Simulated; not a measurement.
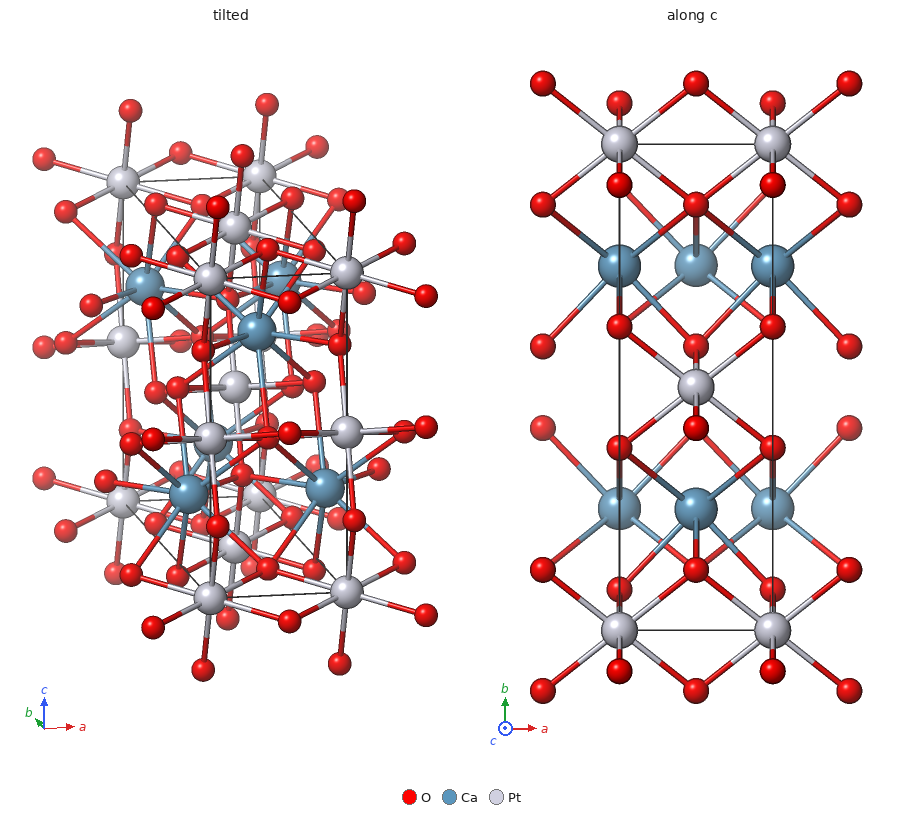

View slightly off an axis and along the c axis, drawn as a ball-and-stick model. Atoms at the boundary of the conventional unit cell (the box) are drawn once for each face, edge or corner they touch. A few atoms beyond the faces are included. Cell: a = 3.12 Å, b = 9.89 Å, c = 7.33 Å, α = 90.00°, β = 90.00°, γ = 90.00°.

Shown is a structure as deposited in the Crystallography Open Database, scaled to 99.4 % of the listed volume, as it stood before any relaxation. A calculation with the program used it as input.

> Describe the arrangement of the atoms.

Its composition is CaPtO3. The lattice is base-centred orthorhombic and the space group Cmcm (No. 63). One cell contains 4 Ca, 4 Pt, 12 O, 20 atoms in all. Ca is linked to eight O at about 2.3 to 2.5 Å. Pt is coordinated by six O in a distorted octahedral arrangement at about 2.0 Å. O takes two kinds of site: 4c with two Ca and two Pt in a distorted tetrahedral arrangement (about 2.3 Å to Ca, 2.0 Å to Pt); 8f with three Ca and two Pt (about 2.5 Å to Ca, 2.0 Å to Pt). With all bonds counted the structure is a three-dimensional framework. Leaving out the bonds to Ca, what remains is PtO3 layers parallel to (010).

The numbers come from an electronic-structure code, DFT, PAW plane waves, PBE, using plane-wave cutoff 420 eV, k-points about 0.23 Å⁻¹ apart, Methfessel-Paxton smearing of 0.018 eV, no spin polarisation.

> Metal, semiconductor or insulator?

A semiconductor at this level, with a gap of 1.46 eV on the k-mesh.

> Give the Bader charge of each element.

Ca +1.55 e; Pt +1.49 e; O -1.01 e.

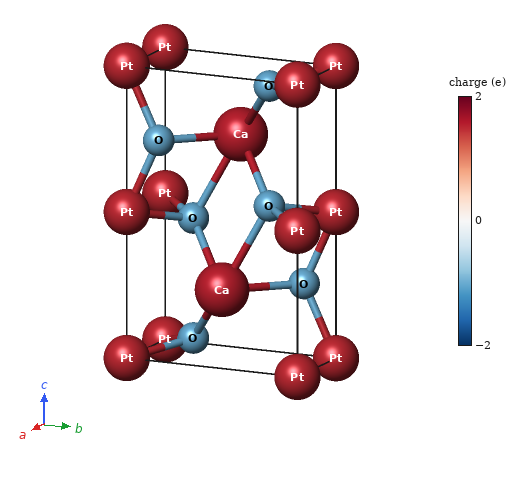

The atoms coloured by those charges. The run's cell of 10 atoms is drawn, so axes and origin can differ from the first picture.

> Are forces and stress small enough to call this relaxed?

No. The largest force is 1.07 eV/Å, on O. The pressure is 10.1 GPa, so the cell would expand. The stress isn't hydrostatic: its largest component is 14.2 GPa in size.

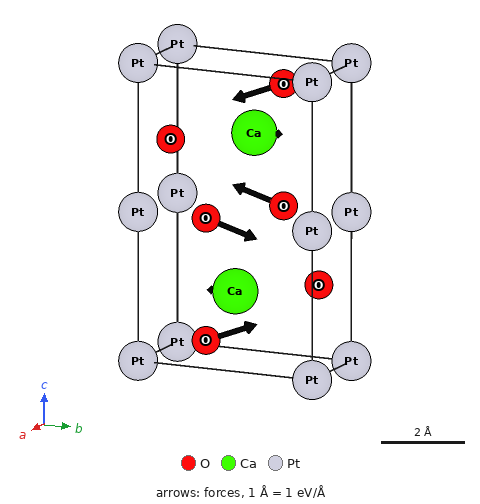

The forces as arrows. The run's cell of 10 atoms is drawn, so axes and origin can differ from the first picture.

The run behind this (10 atoms in its input) took 1.9 min (wall time) on one thread (processor not recorded). The program was a development build.
